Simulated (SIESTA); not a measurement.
## A series of single points on MgS

System: MgS (Fm-3m, 2 atoms in the cell).
Method: Kohn-Sham DFT of a periodic cell, PBEsol, PseudoDojo 0.4 standard, converted to PSML, no spin polarisation (SIESTA 5.4.2).

The 7 runs differ only in the geometry, by an even scaling of the cell at fixed fractional positions. The structure derives from an entry of the Crystallography Open Database.

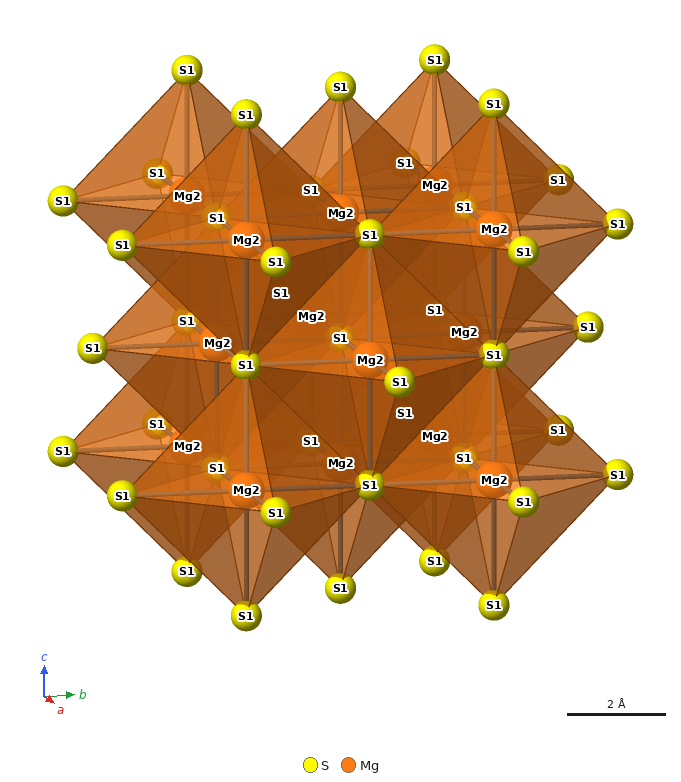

Figure 1. The structure of run 4 (polyhedral view of the cell 4 times as large as that of the calculation, set on its symmetry axes, seen slightly off an axis; polyhedra are completed across the faces of the cell; atoms are numbered from 1 in the order of the input). An atom can appear more than once, as a periodic image.

## Input of run 4
```
SystemName                      Niningerite
SystemLabel                     MgS
NumberOfSpecies                 2
NumberOfAtoms                   2
%block ChemicalSpeciesLabel
  1  16 S
  2  12 Mg
%endblock ChemicalSpeciesLabel

LatticeConstant                 1.0 Ang
%block LatticeVectors
     0.0000000000     2.6016500000     2.6016500000
     2.6016500000     0.0000000000     2.6016500000
     2.6016500000     2.6016500000     0.0000000000
%endblock LatticeVectors
AtomicCoordinatesFormat         Fractional
%block AtomicCoordinatesAndAtomicSpecies
     0.5000000000     0.5000000000     0.5000000000  1  S
     0.0000000000     0.0000000000     0.0000000000  2  Mg
%endblock AtomicCoordinatesAndAtomicSpecies

%block kgrid.MonkhorstPack
    9   0   0  0.0
    0   9   0  0.0
    0   0   9  0.0
%endblock kgrid.MonkhorstPack
XC.Functional                   GGA
XC.Authors                      PBEsol
PAO.BasisSize                   DZP
PAO.EnergyShift                 0.003 Ry
Mesh.Cutoff                     800 Ry
OccupationFunction              FD
ElectronicTemperature           0.05 eV
MaxSCFIterations                120
SCF.MustConverge                false
SCF.Mixer.Method                Pulay
SCF.Mixer.Weight                0.25
SCF.Mixer.History               8
SCF.DM.Tolerance                5.0e-05
SCF.H.Tolerance                 1.0e-03 eV
WriteForces                     true
Charge.Mulliken                 end
%block PAO.Basis
  Mg 4
  n=2 0 2
    2.604 0.000
  n=3 0 2
    8.229 0.000
  n=2 1 2
    2.943 0.000
  n=3 1 1
    8.229
%endblock PAO.Basis
```

Command:
```bash
siesta MgS.fdf > MgS.out 2>&1
```

Lattice vectors (Å) and fractional positions of run 4:
```
   0.000000    2.601650    2.601650
   2.601650    0.000000    2.601650
   2.601650    2.601650    0.000000
S   0.500000  0.500000  0.500000
Mg  0.000000  0.000000  0.000000
```

Run 5 differs from it as follows:
```diff
-     0.0000000000     2.6016500000     2.6016500000
-     2.6016500000     0.0000000000     2.6016500000
-     2.6016500000     2.6016500000     0.0000000000
+     0.0000000000     2.6188799723     2.6188799723
+     2.6188799723     0.0000000000     2.6188799723
+     2.6188799723     2.6188799723     0.0000000000
```

## Results, with one run withheld

```tsv
run	volume per atom (Å³)	free energy per atom, from the lowest run given (meV)	pressure (GPa)	gap on the mesh (eV)
1	16.553	25.90	6.94	2.88
2	16.905	12.98	4.83	2.85
3	17.257	4.49	2.92	2.81
4	17.609	0.00	1.22	2.78
5	17.962	?	?	?
6	18.314	1.30	−1.71	2.70
7	18.666	6.53	−2.99	2.66
```

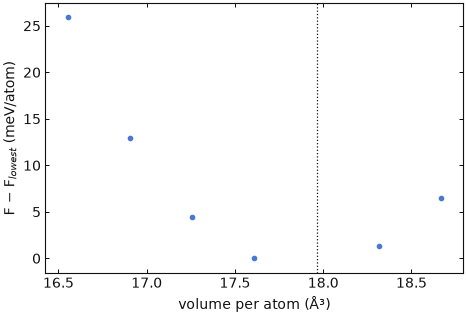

Figure 2. Free energy per atom of the runs given; the dotted line marks run 5.

Estimate the energy of run 5 from the others.

A cubic polynomial in V^(−2/3) (the Birch–Murnaghan form), fitted to the 6 runs given, misses them by at most 0.03 meV per atom. With x = V^(−2/3) − 0.14822 Å⁻², it reads F = 0.72242 + 1785.4 x + 4.5014e+05 x² + 3.8963e+05 x³ (meV per atom). At run 5 it gives −0.97 meV per atom, and the run itself gives −0.95. The slope of the fit gives a pressure −dF/dV of −0.33 GPa there, and the run prints −0.33 GPa. The fit has its minimum at 17.883 Å³ per atom, where V d²F/dV² gives 76.3 GPa: the bulk modulus at this level, since symmetry fixes the shape and the positions. The gap on the mesh goes, without turning, from 2.88 eV in run 1 to 2.66 eV in run 7; run 5 has 2.74 eV. These are gaps of this functional on this mesh, which can miss the band edges; they aren't the measured gap.

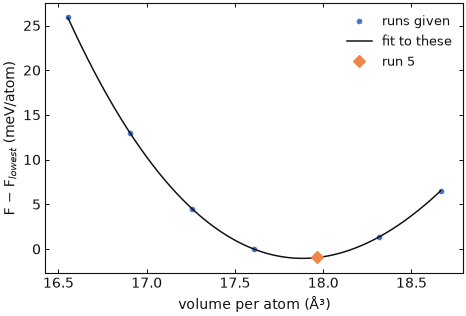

Figure 3. The fit and the withheld run.

## Some lines of the output (run 5)
```
[...]
outcell: Cell volume (Ang**3)        :     35.9233
stepf: Fermi-Dirac step function
siesta: Etot    =     -1915.558062
siesta: FreeEng =     -1915.558062
        iscf     Eharris(eV)        E_KS(eV)     FreeEng(eV)     dDmax    Ef(eV) dHmax(eV)
siesta: E_KS(eV) =            -1915.9511
siesta: E_KS - E_eggbox =     -1915.9511
siesta: Etot    =     -1915.951093
siesta: FreeEng =     -1915.951093
siesta:         Fermi =      -4.605231
siesta: Cell volume =         35.923346 Ang**3
    Orbital volume contribution        =           1.619213 eV
```

Notes: Points of doubt noted for this run: mulliken charges mean little with such far-reaching orbitals. With a small basis of atomic orbitals these values can differ much from converged plane-wave results.

Timing: 7 timed runs behind this (PBEsol single point; inputs of 2 atoms) needed 21 to 24 s of wall time each (median 22 s), on one thread of Arm Neoverse V1. Launch command of the longest: `siesta < MgS.fdf > MgS.out 2>&1`. The hosts were shared with other jobs, which can slow a run.
